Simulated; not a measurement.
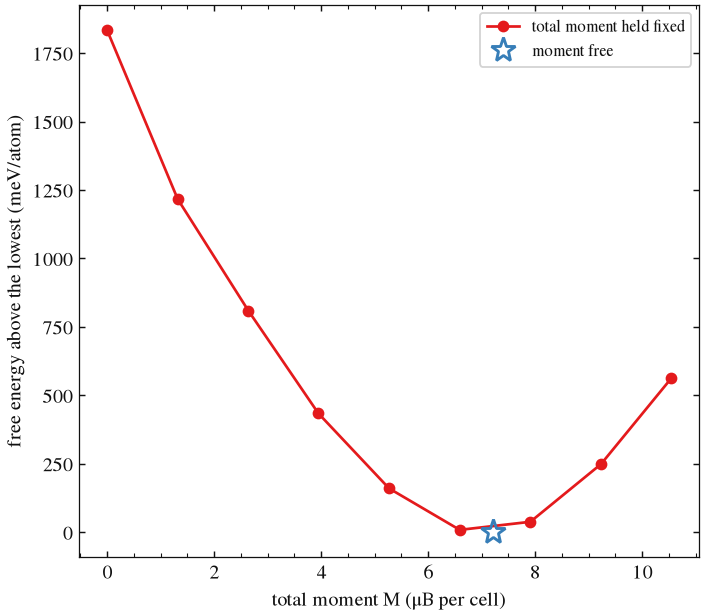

Fixed-spin-moment scan.
GdTl₃ (Pm-3m, 4 atoms in the cell); the program, DFT, PBE, PAW, plane waves, scalar-relativistic; cutoff 420 eV, 5×5×5 k-mesh, Gaussian smearing of 0.1 eV, collinear spins.

Which total moment is preferred in this cell?

Answer. Among the held moments the energy is lowest at M = 6.6 μB. The best free run ends at M = 7.2 μB, at or below every held value. Antiparallel orders weren't tried, and these are the states found from these starts; lower ones may exist.

How far does the point at M = 0 lie above the minimum?

Answer. About 1800 meV/atom. That run is non-magnetic, so this is the energy of forming the moments.

Timing: 11 timed runs behind this (inputs of 4 atoms) took 2.7 to 6.9 s of wall time each (median 4.1 s), on 2 threads (processor not recorded). The program was a development build.
